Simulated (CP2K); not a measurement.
# Energy of TiSi₂ along an even scaling of the cell

System: TiSi₂ (Immm, 3 atoms in the cell).
Method: Kohn-Sham DFT of a periodic cell, PBEsol, GTH-PBE with UZH-TZVP basis, no spin polarisation (CP2K 2026.2).

The 6 runs differ only in the geometry, by an even scaling of the cell at fixed fractional positions. The structure derives from a Materials Project entry.

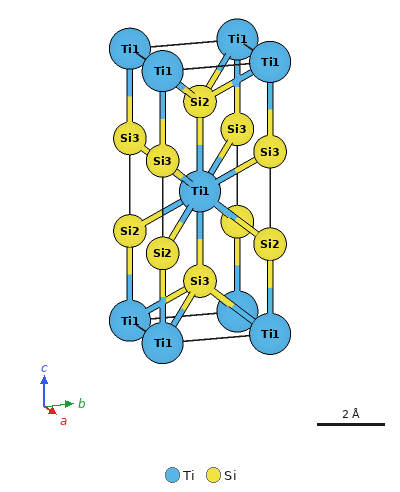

Figure 1. The structure of run 4 (ball-and-stick view of the cell 2 times as large as that of the calculation, set on its symmetry axes, seen slightly off an axis; atoms are numbered from 1 in the order of the input). An atom can appear more than once, as a periodic image.

**Input of run 4**
```
&GLOBAL
  PROJECT tisi2_eos
  RUN_TYPE ENERGY_FORCE
  PRINT_LEVEL LOW
&END GLOBAL
&FORCE_EVAL
  METHOD QS
  STRESS_TENSOR ANALYTICAL
  &DFT
    BASIS_SET_FILE_NAME BASIS_MOLOPT_UZH
    POTENTIAL_FILE_NAME POTENTIAL_UZH
    WFN_RESTART_FILE_NAME previous-RESTART.kp
    &MGRID
      CUTOFF 450
      REL_CUTOFF 60
      NGRIDS 5
    &END MGRID
    &QS
      METHOD GPW
      EPS_DEFAULT 1.0E-10
    &END QS
    &KPOINTS
      SCHEME MONKHORST-PACK 12 12 12
      GAMMA_CENTERED T
      SYMMETRY T
      SYMMETRY_BACKEND SPGLIB
    &END KPOINTS
    &SCF
      SCF_GUESS RESTART
      EPS_SCF 1.0E-6
      MAX_SCF 100
      ADDED_MOS 15
      CHOLESKY OFF
      EPS_EIGVAL 1.0E-7
      &DIAGONALIZATION ON
        ALGORITHM STANDARD
      &END DIAGONALIZATION
      &MIXING ON
        METHOD BROYDEN_MIXING
        ALPHA 0.4
        BETA 1.5
        NBUFFER 8
      &END MIXING
      &SMEAR ON
        METHOD FERMI_DIRAC
        ELECTRONIC_TEMPERATURE 580.23
      &END SMEAR
    &END SCF
    &XC
      &XC_FUNCTIONAL
        &GGA_X_PBE_SOL
        &END GGA_X_PBE_SOL
        &GGA_C_PBE_SOL
        &END GGA_C_PBE_SOL
      &END XC_FUNCTIONAL
    &END XC
    &PRINT
      &KPOINTS ON
      &END KPOINTS
      &MULLIKEN ON
      &END MULLIKEN
      &MO ON
        ENERGIES T
        OCCUPATION_NUMBERS T
        &EACH
          QS_SCF 0
        &END EACH
        ADD_LAST NUMERIC
      &END MO
    &END PRINT
  &END DFT
  &SUBSYS
    &CELL
      A 4.8110230815 0.0000000000 0.0000000000
      B 2.6624047311 4.0071865614 0.0000000000
      C -3.5762149603 -2.3029248114 2.2479250347
      PERIODIC XYZ
    &END CELL
    &COORD
      Ti  0.0000000000 0.0000000000 0.0000000000
      Si  5.0077795618 2.6851275567 0.0000000000
      Si  2.4656482508 1.3220590047 0.0000000000
    &END COORD
    &KIND Ti
      BASIS_SET TZVP-MOLOPT-PBE-GTH-q12
      POTENTIAL GTH-PBE-q12
    &END KIND
    &KIND Si
      BASIS_SET TZVP-MOLOPT-PBE-GTH-q4
      POTENTIAL GTH-PBE-q4
    &END KIND
    &PRINT
      &ATOMIC_COORDINATES ON
      &END ATOMIC_COORDINATES
      &CELL ON
      &END CELL
      &SYMMETRY ON
      &END SYMMETRY
    &END PRINT
  &END SUBSYS
  &PRINT
    &FORCES ON
    &END FORCES
    &STRESS_TENSOR ON
    &END STRESS_TENSOR
  &END PRINT
&END FORCE_EVAL
```

Command:
```bash
OMP_NUM_THREADS=1 cp2k.psmp -i tisi2_eos.inp -o tisi2_eos.out
```

Run 2 differs from it as follows:
```diff
-      A 4.8110230815 0.0000000000 0.0000000000
-      B 2.6624047311 4.0071865614 0.0000000000
-      C -3.5762149603 -2.3029248114 2.2479250347
+      A 4.7147766888 0.0000000000 0.0000000000
+      B 2.6091422863 3.9270212317 0.0000000000
+      C -3.5046713855 -2.2568539025 2.2029544178
-      Si  5.0077795618 2.6851275567 0.0000000000
-      Si  2.4656482508 1.3220590047 0.0000000000
+      Si  4.9075969790 2.6314105329 0.0000000000
+      Si  2.4163219961 1.2956106988 0.0000000000
```

**Results, with one run withheld**

| run | volume per atom (Å³) | free energy per atom, from the lowest run given (meV) | pressure (GPa) |
| --- | --- | --- | --- |
| 1 | 13.313 | 12.43 | 7.05 |
| 2 | 13.596 | ? | ? |
| 3 | 13.879 | 0.00 | 0.23 |
| 4 | 14.446 | 9.24 | −5.26 |
| 5 | 14.729 | 20.64 | −7.60 |
| 6 | 15.012 | 35.96 | −9.69 |

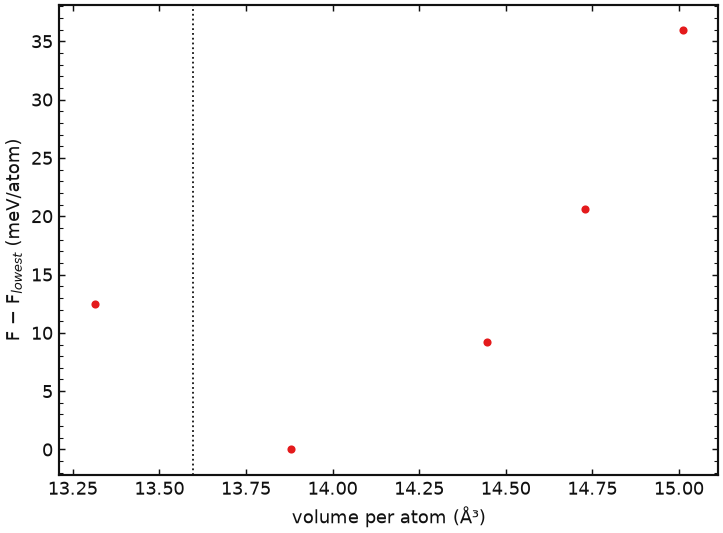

Figure 2. Free energy per atom of the runs given; the dotted line marks run 2.

Estimate the energy of run 2 from the others.

A cubic polynomial in V^(−2/3) (the Birch–Murnaghan form), fitted to the 5 runs given, misses them by under 0.01 meV per atom. With x = V^(−2/3) − 0.17010 Å⁻², it reads F = 3.9619 − 2771.8 x + 4.8182e+05 x² + 3.4144e+05 x³ (meV per atom). At run 2 it gives 3.21 meV per atom, and the run itself gives 3.21. The slope of the fit gives a pressure −dF/dV of 3.46 GPa there, and the run prints 3.46 GPa. The fit has its minimum at 13.901 Å³ per atom, where V d²F/dV² gives 149 GPa. Cell shape and fractional positions are held, so this is the stiffness under even scaling; the relaxed bulk modulus wasn't computed.

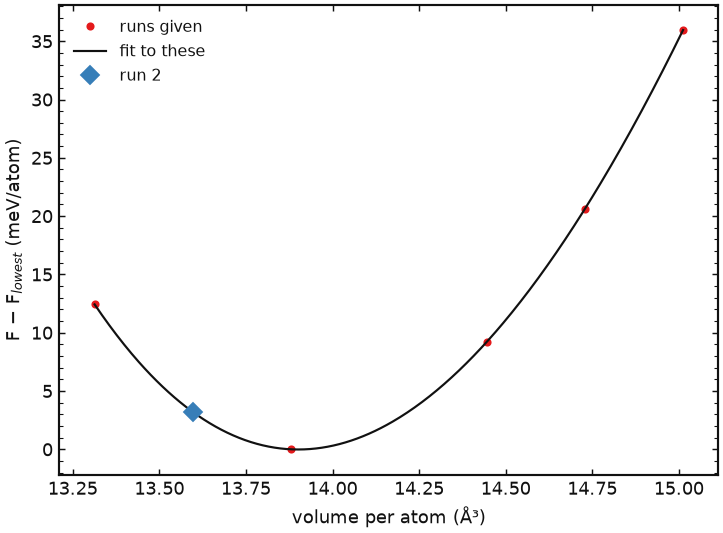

Figure 3. The fit and the withheld run.

**Some lines of the output (run 2)**
```
[...]
 CELL| Volume [angstrom^3]:                                            40.787763
 CELL_REF| Volume [angstrom^3]:                                        40.787763
                        Smear method:                                FERMI_DIRAC
  Step     Update method      Time    Convergence         Total energy    Change
  Fermi energy:                                                 0.40526156246944
  Total energy:                                               -65.87778430182934
  Total energy (extrapolated to T->0):                        -65.87759029154792
 MO| E(Fermi):            0.405262 a.u.         11.027728 eV
```

Timing: 6 timed runs behind this (PBEsol single point; inputs of 3 atoms) took 2.9 to 3.3 min of wall time each (median 3.1 min), on one thread of Arm Neoverse V2. The hosts were shared with other jobs.
